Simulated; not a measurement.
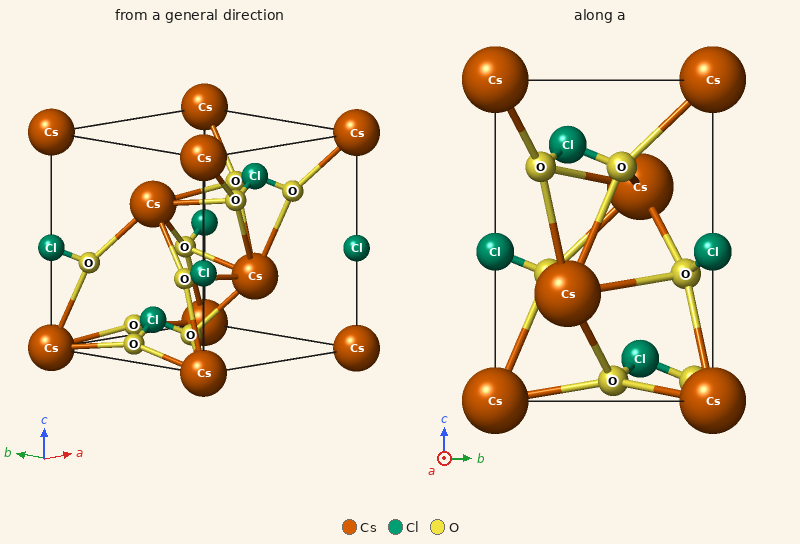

The image is a ball-and-stick drawing of a crystal, viewed from a general direction and along the a axis. One conventional unit cell is outlined, and atoms on its boundary appear in each equivalent place.

Edges and angles: a = 6.43 Å, b = 6.43 Å, c = 8.22 Å, α = 90.00°, β = 90.00°, γ = 120.00°.

Bonding distances used: Cl–O up to 1.95 Å, Cs–O up to 4.03 Å (cut-off distances).

Formula?

CsClO3. The cell holds 3 Cs, 3 Cl, 9 O, counting shared atoms by their share.

Which Bravais lattice does it have?

Rhombohedral (trigonal R) lattice; the crystal system is trigonal.

State the space group and its number.

R3m (No. 160), with Cs on 3a, Cl on 3a and O on 9b.

The model was built from a measured structure from the Crystallography Open Database. Earlier steps of the study may have refined or changed the cell and positions. It was run through an electronic-structure code as a DFT input.

Time and hardware: the run behind this (5 atoms in its input, 3 SCF iterations) took 9.7 s of wall time on one thread of Intel Xeon 6975P-C (Granite Rapids). The host was shared, and the program was a development build.
